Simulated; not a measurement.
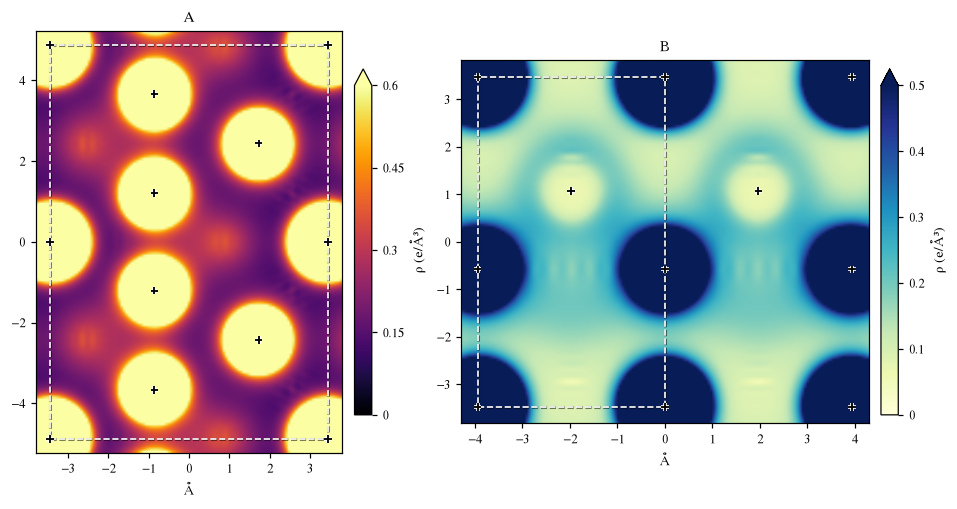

The valence electron density of 2 systems, each on a plane through atoms (crosses mark nuclei in the plane).

Method: DFT PBEsol, plane waves, PAW.

System 1: YbCu4Ni, the (101) plane of the conventional cell. Space group F-43m; a cell that goes back to a database of computed crystals (as listed there, or changed since), not necessarily the ambient phase; no Hubbard U on the f states and no spin–orbit coupling; the program warned that a starting moment wasn't kept; spin-polarised, but the moments vanished.

```xyz
24
Lattice="6.8945 0.0000 0.0000 0.0000 0.0000 -6.8945 0.0000 6.8945 0.0000" Properties=species:S:1:pos:R:3 pbc="T T T"
Yb    3.4473    0.0000   -3.4473
Yb    0.0000    3.4473   -3.4473
Yb    0.0000    0.0000    0.0000
Yb    3.4473    3.4473    0.0000
Cu    2.5927    2.5926   -4.3019
Cu    6.0400    6.0399   -4.3019
Cu    6.0400    2.5926   -0.8546
Cu    2.5927    6.0399   -0.8546
Cu    2.5926    0.8546   -6.0399
Cu    6.0399    4.3019   -6.0399
Cu    6.0399    0.8546   -2.5926
Cu    2.5926    4.3019   -2.5926
Cu    0.8547    0.8546   -4.3019
Cu    4.3020    4.3019   -4.3019
Cu    4.3020    0.8546   -0.8546
Cu    0.8547    4.3019   -0.8546
Cu    0.8547    2.5927   -6.0399
Cu    4.3020    6.0400   -6.0399
Cu    4.3020    2.5927   -2.5926
Cu    0.8547    6.0400   -2.5926
Ni    5.1707    1.7235   -5.1709
Ni    1.7234    5.1708   -5.1709
Ni    1.7234    1.7235   -1.7236
Ni    5.1707    5.1708   -1.7236
```

System 2: YbAlCu, the (11̄0) plane of the conventional cell. Space group P-62m; a cell that goes back to a database of computed crystals (as listed there, or changed since), not necessarily the ambient phase; computed without spin polarisation; no Hubbard U on the f states and no spin–orbit coupling.

```
Yb Al Cu
1.0
     6.94371    0.00000    0.00000
    -3.47185    6.01343    0.00000
     0.00000    0.00000    3.94213
Yb Al Cu
3 3 3
Direct
  0.41681 0.00000 0.50000
  0.00000 0.41681 0.50000
  0.58319 0.58319 0.50000
  0.76295 0.00000 0.00000
  0.00000 0.76295 0.00000
  0.23705 0.23705 0.00000
  0.33333 0.66667 0.00000
  0.66667 0.33333 0.00000
  0.00000 0.00000 0.50000
```

Q: Which map belongs to which system?

A: Panel A is system 1, YbCu4Ni: the plane holds Yb, Cu and Ni. Cu–Cu (2.42 Å): ρ is about 0.35 e/Å³ halfway. Panel B is system 2, YbAlCu: the plane holds Yb, Al and Cu. Al–Cu (2.57 Å): the density is about 0.28 e/Å³ at the midpoint.

Of two timed runs behind this (inputs of 6 to 9 atoms), the shorter needed 5.8 min of wall time and the longer 14 min, on one thread of Arm Neoverse V1. The hosts were shared with other jobs. The program was a development build.
